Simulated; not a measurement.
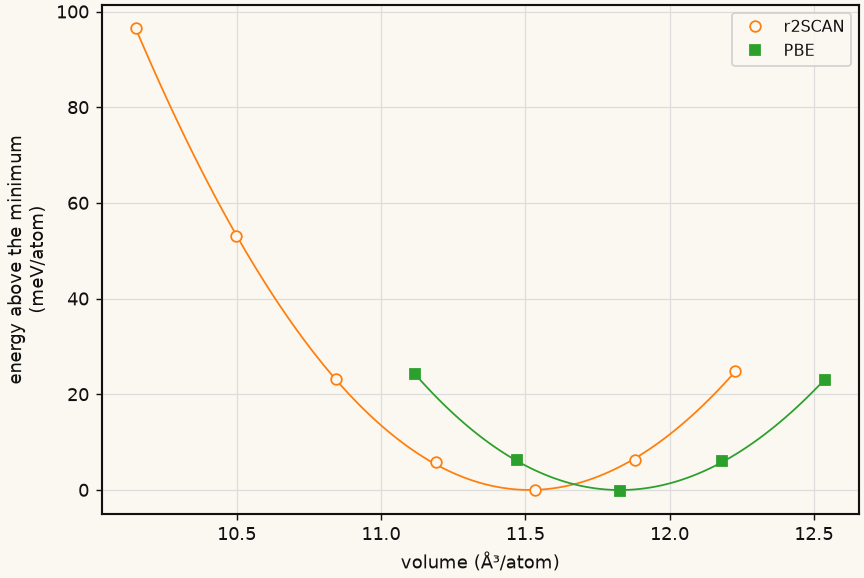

Method: third-order Birch-Murnaghan fit to density functional energies at scaled volumes of the given relaxed cell, shape and atoms relaxed at each volume (as far as symmetry leaves them free); energies count from the fitted minimum; plane waves with PAW datasets, Γ-centred k mesh. All runs: no spin polarisation.

k mesh 6×6×6; occupations Gaussian; smearing width 0.02 eV.

Figure. Energy above the minimum against volume, with one curve for each functional, for HfO₂ (space group P2_1/c).

Settings that differ: r2SCAN: wave cutoff 500 eV; PBE: wave cutoff 420 eV.

The fitted equilibrium volumes, smallest first, are r2SCAN 11.51, PBE 11.83 Å³/atom. The fitted bulk moduli, smallest first, are PBE 179, r2SCAN 185 GPa.

Keep in mind: pressure derivative unusual.

Cost: 9 of the runs behind this (inputs of 12 atoms) needed 1.8 to 7.3 min of wall time each (median 4.8 min), on 2 to 4 threads of various AMD EPYC, Arm Neoverse and Intel Xeon processors. The hosts were shared with other jobs. The program was a development build.
